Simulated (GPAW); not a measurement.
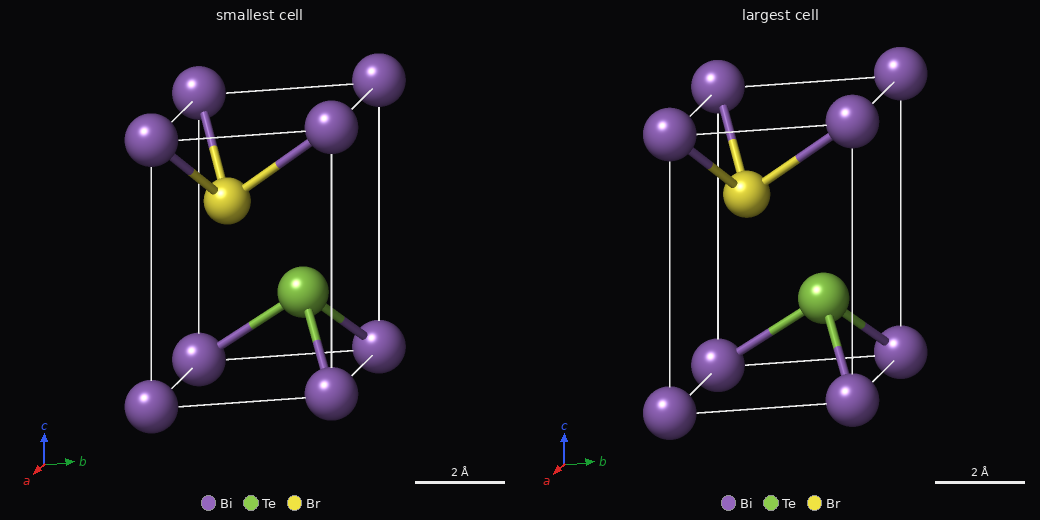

BiTeBr, space group P3m1 (No. 156), relaxed (cell and atoms, zero pressure) with five choices of dispersion term on top of PBEsol; the smallest and the largest of the relaxed conventional cells are drawn to one scale (sticks follow a distance rule). The start was a structure listed in the Materials Project.

Alike in all runs: GPAW 26.7.0; functional PBEsol; potentials PAW data sets generated in the run's folder for this functional; cutoff 600 eV; k mesh 5 × 5 × 3 on the run's cell of 3 atoms; occupations fermi-dirac, width 0.05 eV; no spin polarisation; no spin-orbit coupling.

| level | volume (Å³/atom) | a (Å) | c (Å) | gap (eV) |
| --- | --- | --- | --- | --- |
| none | 34.11 | 4.264 | 6.499 | 1.43 |
| D3(BJ)-ATM | 31.88 | 4.209 | 6.234 | 1.43 |
| D3 | 32.85 | 4.249 | 6.302 | 1.39 |
| D3(BJ) | ? | ? | ? | ? |
| D4 | 32.45 | 4.226 | 6.294 | 1.42 |

Question: Fill in the row of D3(BJ).

Answer: Volume 31.69 Å³/atom; a 4.202 Å; c 6.218 Å; gap 1.43 eV. That is the smallest volume of all.

Question: Order the levels by the relaxed volume, smallest first.

Answer: D3(BJ) (31.69 Å³/atom), D3(BJ)-ATM (31.88 Å³/atom), D4 (32.45 Å³/atom), D3 (32.85 Å³/atom), none (34.11 Å³/atom). Rows within a few tenths of a per cent can't be told apart.

Gaps are the least found on the k-mesh, which misses some points of high symmetry; where the band edges lie there, the true gap is smaller, at times by an eV.

Caveat: later steps reuse the first step's grids; the relaxed volumes lie -13 to -7 % from the starting cell; spin-orbit coupling is left out, which shifts the gaps of compounds of heavy elements; semilocal functionals give gaps below the measured ones.

Time and hardware: 5 timed runs behind this (inputs of 3 atoms) took 4.4 to 6.2 min of wall time each (median 4.4 min), on one thread of Intel Xeon Platinum 8375C (Ice Lake). Of these: PBEsol+D3(BJ) cell relaxation, 4.4 min; PBEsol cell relaxation, 4.4 min; PBEsol+D3 cell relaxation, 4.6 min; PBEsol+D4 cell relaxation, 6.2 min. This isn't a like-for-like benchmark. The hosts were shared with other jobs.
